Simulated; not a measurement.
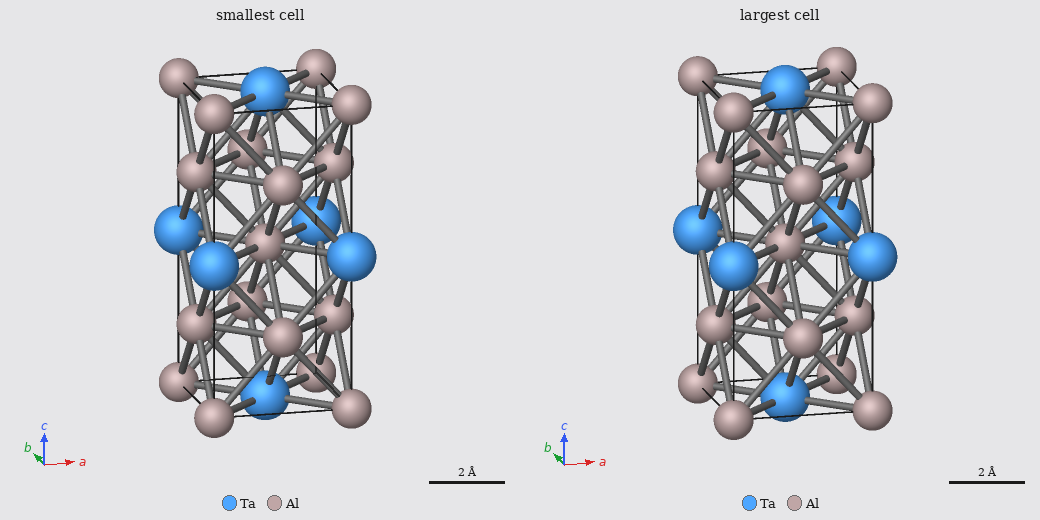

TaAl3, space group I4/mmm (No. 139), relaxed (cell and atoms, zero pressure) with four choices of dispersion term on top of PBEsol; the smallest and the largest of the relaxed conventional cells are drawn to one scale (sticks follow a distance rule). The start was a measured structure from the Crystallography Open Database.

Alike in all runs: unnamed code; functional PBEsol; potentials built-in PAW; cutoff 420 eV; k mesh 10 × 10 × 10 on the run's cell of 4 atoms; occupations fermi-dirac, width 0.05 eV; no spin polarisation; no spin-orbit coupling. All runs are metallic.

```tsv
level	volume (Å³/atom)	a (Å)	c (Å)
D4	15.36	3.811	8.461
D3(BJ)	15.07	3.787	8.406
D3(BJ)-ATM	?	?	?
none	15.58	3.829	8.504
```

Question: Fill in the row of D3(BJ)-ATM.

Answer: Volume 15.14 Å³/atom; a 3.793 Å; c 8.420 Å. That is between D3(BJ) and D4 in volume.

Question: Order the levels by the relaxed volume, smallest first.

Answer: D3(BJ) (15.07 Å³/atom), D3(BJ)-ATM (15.14 Å³/atom), D4 (15.36 Å³/atom), none (15.58 Å³/atom). Rows within a few tenths of a per cent can't be told apart.

Question: The deposited cell has 15.75 Å³/atom. Which level comes closest?

Answer: none, off by −1.1 %; the range runs from −4.3 to −1.1 %. The runs are static, without thermal expansion or zero-point motion.

Caveat: the plane-wave basis is chosen anew once the cell has moved, so the energies of steps on either side of that aren't comparable; pairwise dispersion terms can overbind metals strongly; spin-orbit coupling is left out, which matters for Ta, if less for volumes and forces than for levels.

Cost: 4 timed runs behind this (inputs of 4 atoms) took 15 to 26 s of wall time each, on 2 threads of Intel Xeon Platinum 8488C (Sapphire Rapids). Of these: PBEsol cell relaxation, 15 s; PBEsol+D4 cell relaxation, 19 s; PBEsol+D3(BJ) cell relaxation, 25 s. Launch command: `dft run input.yaml --threads 2 --pin off --max-ram 5632MiB --backend cpu --events-out ev --progress --plain --runs-dir out`. The times give a sense of scale, and aren't a controlled comparison. The hosts were shared with other jobs. The program was a development build.
